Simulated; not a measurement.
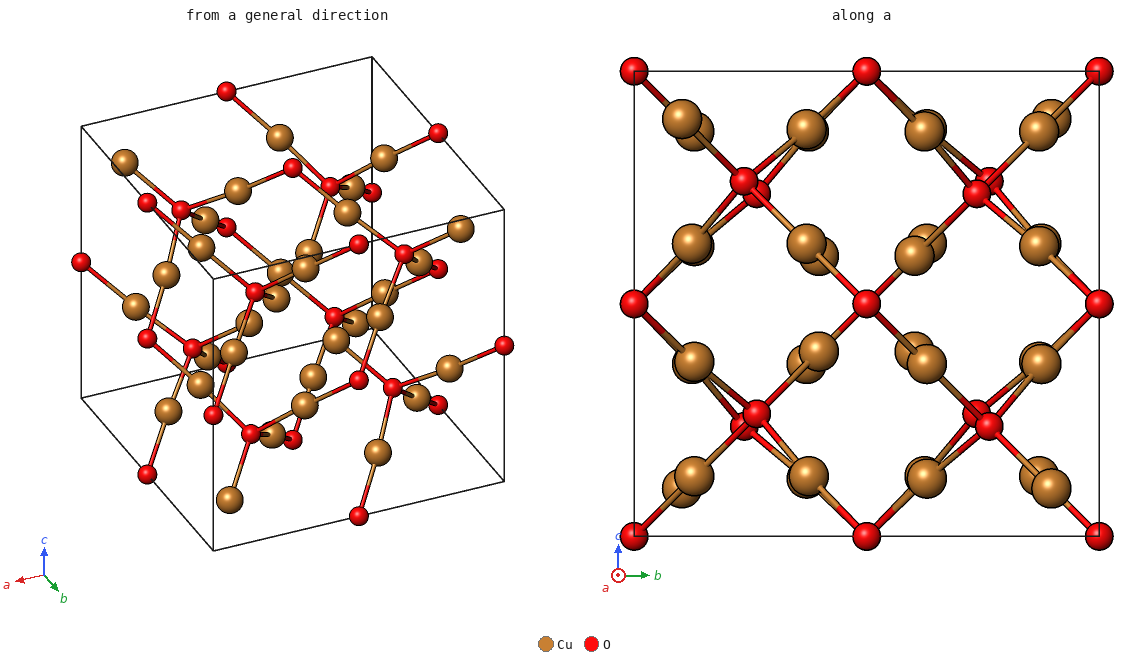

A ball-and-stick rendering, viewed from a general direction and along the a axis. The parallelepiped is the drawn cell (a repeat of the simulation cell).

The box has a = 8.520 Å, b = 8.520 Å, c = 8.520 Å, α = 90.00°, β = 90.00°, γ = 90.00°.

The composition is Cu₁₆O₇.

**Describe the environment of the O atoms.**

Four Cu in a distorted tetrahedral arrangement at about 1.9 to 2.0 Å.

**Describe the connectivity.**

The bonds build a three-dimensional framework.

The initial geometry was a structure as deposited in the Crystallography Open Database, repeated into a supercell with a point defect put in. The atoms were relaxed in a fixed cell with DFT, PBE, plane-wave PAW, scalar-relativistic.

Run time: a run of the calculation behind this (23 atoms in its input) took 5.1 min (wall time) on 4 threads of Arm Neoverse V1, with a peak memory of 2.4 GiB. The host was shared with other jobs. The program was a development build.
